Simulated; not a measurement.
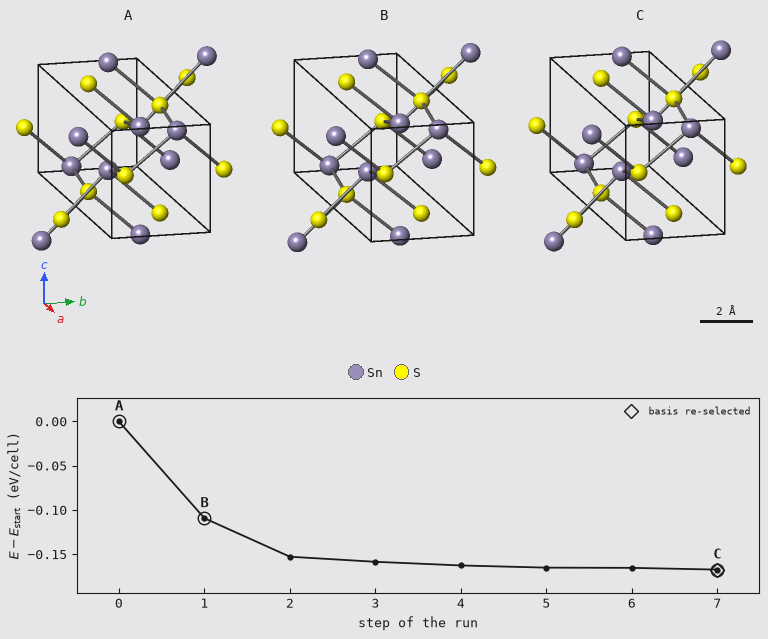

Frames of a relaxation of solid SnS (set up in Pnma), marked on the history of the run. The picture is a ball-and-stick view of the cell of the calculation, reduced to other axes, seen slightly off an axis. Lengths and directions refer to the drawn axes.

The start goes back to a measured structure.

Theory: DFT, PAW plane waves, r2SCAN.

Input file:
```yaml
crystal:
  lattice:
    - [4.27905164, 0.0, 0.0]
    - [0.0, 11.04845204, 0.0]
    - [0.0, 0.0, 3.93316987]
  atoms:
    - { symbol: Sn, position: [0.115, 0.118, 0.25] }
    - { symbol: Sn, position: [0.885, 0.882, 0.75] }
    - { symbol: Sn, position: [0.615, 0.382, 0.75] }
    - { symbol: Sn, position: [0.385, 0.618, 0.25] }
    - { symbol: S, position: [0.478, 0.85, 0.25] }
    - { symbol: S, position: [0.522, 0.15, 0.75] }
    - { symbol: S, position: [0.978, 0.65, 0.75] }
    - { symbol: S, position: [0.022, 0.35, 0.25] }
  symmetry: { tolerance: 0.0003 }
kpoints:
  mp_grid: { grid: [6, 3, 7], shift: [0, 0, 0] }
magnetization:
  spin_polarized: false
scf:
  occupations: { method: fermi_dirac }
  lower_state_search: "off"
hamiltonian:
  pseudopotentials: { kind: paw }
  xc: r2scan
basis:
  ecutwfc: 500
  fft_grid_basis: typed
relax:
  max_steps: 40
  cell: { p_target: 0.0 }
  f_tol: 0.03
output:
  forces: true
  stress: true
  eigenvalues: true
  bader: true
  populations: true
  elf: true
  write_potential: true
  volumetric_format: npy
  dos:
    e_range: [-12, 8]
    de: 0.05
    projected: { site_lists: { S: [S], Sn: [Sn] } }
checkpoint:
  read: saved_state
```

Run as
```bash
dft run input.yaml --threads 2 --pin off --max-ram 3584MiB --backend cpu --events-out ev --progress --plain --runs-dir out
```

> Describe the path.

Over 6 accepted moves (7 points after the start) the energy falls by 0.167 eV per cell of the calculation. The largest force component goes from 0.13 to 0.0056 eV/Å. The pressure goes from 3.30 to 0.00 GPa. The SCF was repeated once at an unchanged geometry on a basis and grid sized afresh for the cell, which shifted the energy by 2.0 meV per cell of the calculation at most. The largest moves relative to the cell, 0.099 Å, are those of Sn1, Sn2, Sn3 and Sn4. Sn3 goes in a general direction near +c. By element the largest moves are Sn 0.099 Å, S 0.049 Å. The volume changes by +9.9 %, with a 11.048 → 11.355 Å (+2.8 %), b 3.933 → 3.955 Å (+0.6 %), c 4.279 → 4.551 Å (+6.3 %). Some distances before and after: Sn1–S8 2.594 → 2.636 Å, Sn1–S6 2.651 → 2.642 Å. Among the angles between lasting bonds that change: S6–Sn3–S8 88.2° → 90.4°, Sn1–S6–Sn3 103.5° → 105.6°. The space group stays Pnma (No. 62). The run took 6.3 min on 2 threads of AMD EPYC 7R43 64-Core Processor (Zen 3), on a shared host, peak memory 1.1 GiB. Energy changes below include the shifts from bases selected anew. From step 0 to 1: Sn atoms move most (0.09 Å), volume +13.8 %, energy −0.109 eV per cell of the calculation. From step 1 to 7: Sn atoms move most (0.07 Å), volume −3.4 %, energy −58.0 meV per cell of the calculation.

```csv
step,"E − E(0), meV/atom","largest force component, eV/Å","pressure, GPa","volume, Å³/atom",note
0,0.00,0.1296,3.30,23.244,
1,-13.65,0.1185,-1.39,26.454,
2,-19.08,0.0360,-0.33,25.579,
3,-19.80,0.0470,-0.03,25.641,
4,-20.32,0.0325,0.19,25.483,
5,-20.63,0.0072,-0.01,25.552,
6,-20.66,0.0057,0.00,25.544,
7,-20.91,0.0056,0.00,25.544,"same geometry, new basis"
```
